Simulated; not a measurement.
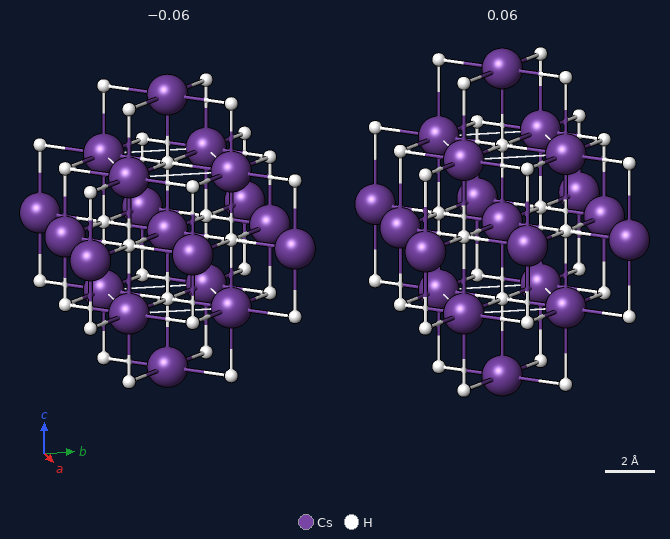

Solid CsH (set up in Fm-3m), under uniaxial strain along c (a, b relaxed, atoms fixed by symmetry), with energies (extrapolated to zero smearing) counted from the relaxed crystal, which is the row at zero; the cubic crystal is set up in a tetragonal cell with a = a(cubic)/√2 and c = a(cubic). The picture shows the first and the last member. A ball-and-stick model of the cell of the calculation, seen slightly off an axis.

Computed with an electronic-structure code: DFT LDA, scalar-relativistic, plane waves, PAW. Settings: plane-wave cutoff 420 eV; k-point mesh 6 × 6 × 6; occupations gaussian; smearing width 0.02 eV; no spin polarisation; force threshold 0.008 eV/Å.

```json
{"strain": "−0.06", "energy (meV/atom)": "13.17", "a (Å)": "4.318", "c (Å)": "5.736", "band gap (eV)": "1.61"}
{"strain": "−0.04", "energy (meV/atom)": "5.32", "a (Å)": "4.315", "c (Å)": "5.858", "band gap (eV)": "1.67"}
{"strain": "−0.02", "energy (meV/atom)": "1.17", "a (Å)": "4.314", "c (Å)": "5.980", "band gap (eV)": "1.72"}
{"strain": "0.0", "energy (meV/atom)": "0.00", "a (Å)": "4.315", "c (Å)": "6.102", "band gap (eV)": "1.75"}
{"strain": "0.02", "energy (meV/atom)": "1.18", "a (Å)": "4.308", "c (Å)": "6.224", "band gap (eV)": "1.78"}
{"strain": "0.04", "energy (meV/atom)": "?", "a (Å)": "?", "c (Å)": "?", "band gap (eV)": "?"}
{"strain": "0.06", "energy (meV/atom)": "8.72", "a (Å)": "4.300", "c (Å)": "6.468", "band gap (eV)": "1.82"}
```

Q: Estimate the missing row from the others, and compare with the calculation.

A: A parabola through three neighbouring rows (0.0, 0.02, 0.06) gives, with Lagrange weights, (−0.3333)(0.00) + (1.0000)(1.18) + (0.3333)(8.72) = 4.09 meV/atom. The calculation gives 4.23 meV/atom (a = 4.304 Å, c = 6.346 Å). The estimate is 0.14 meV/atom too low. For the gap a parabola through the rows 0.0, 0.02, 0.06 gives 1.80 eV, and the calculation 1.80 eV (semilocal gaps, lower than measured ones as a rule). From the first member to the last: Cs–H 2.868 → 3.234 Å, Cs–H 3.053 → 3.040 Å.

The whole series:

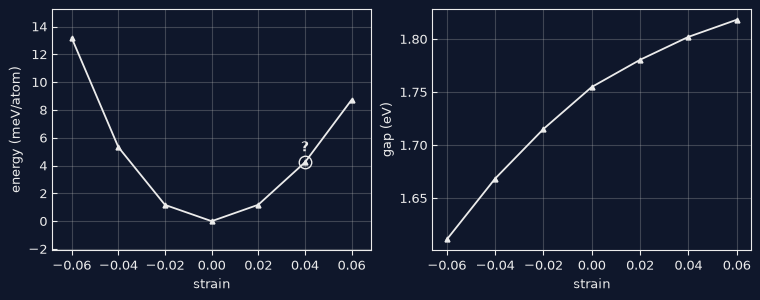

Whether another phase lies lower wasn't checked.

Wall-clock times with 4 atoms in the input, where recorded: LDA single point, 3.4 s on one thread of Arm Neoverse V2; LDA cell relaxation (6 runs), 13 to 17 s each on one thread of Arm Neoverse V1. Launch command: `dft run input.yaml --threads 1 --pin off --max-ram 2560MiB --backend cpu --events-out ev --progress --plain --runs-dir out`. Each time covers all that its run computed. The hosts were shared, and the program was a development build.
